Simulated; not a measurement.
System: SrVO$_{3}$.

```
Sr V O
1.0
     3.81032    0.00000    0.00000
     0.00000    3.81032    0.00000
     0.00000    0.00000    3.81032
Sr V O
1 1 3
Direct
  0.50000 0.50000 0.50000
  0.00000 0.00000 0.00000
  0.50000 0.00000 0.00000
  0.00000 0.50000 0.00000
  0.00000 0.00000 0.50000
```

Space group Pm-3m; spin-polarised.

Theory: DFT PBEsol, scalar-relativistic, plane waves, PAW.

> Predict the valence pseudo-density and electron localisation function between the atoms.

V–O (1.91 Å): the density is about 0.77 e/Å³ at the midpoint; the ELF peaks at about 0.80 in the valence shell of O, 0.6 Å from its nucleus, and is about 0.20 at the midpoint; no localised pair shows between them.
Sr–O (2.69 Å): the density is about 0.17 e/Å³ at the midpoint; the ELF is about 0.05 at the midpoint (no localised pair shows between them).

> Does the calculation give a band gap?

It has no gap at the Fermi level in this calculation; for some compounds with open d or f shells that is a failure of the functional, or of the magnetic order tried, and not a property.

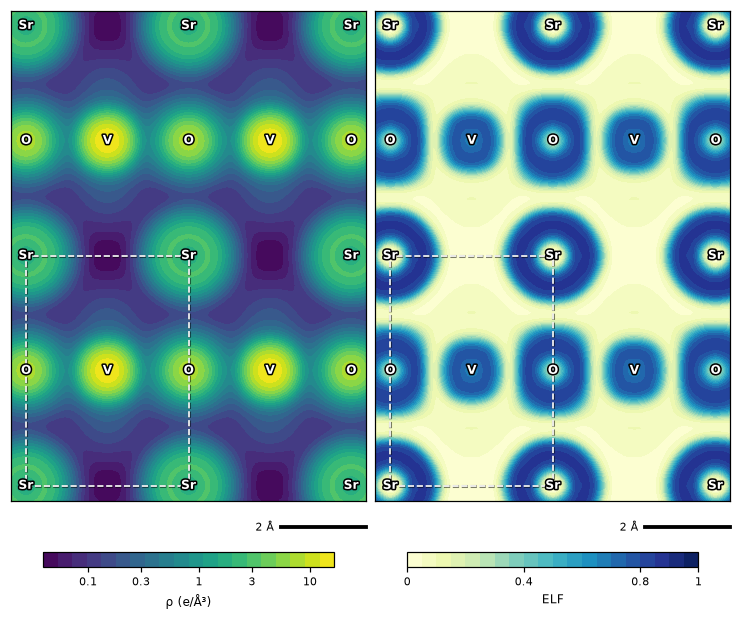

Computed valence pseudo-density and electron localisation function on the (110) plane of the conventional cell, in this order. 

In a PAW calculation such maps are meaningful between the atoms, not at the nuclei.

A run of the PBEsol cell relaxation behind this (5 atoms in its input) took 59 s on one thread of Arm Neoverse V2, with a peak memory of 0.43 GiB. The command was `dft run input.yaml --threads 1 --pin off --max-ram 2560MiB --backend cpu --events-out ev --progress --plain --runs-dir out`. The host was shared, and the program was a development build.
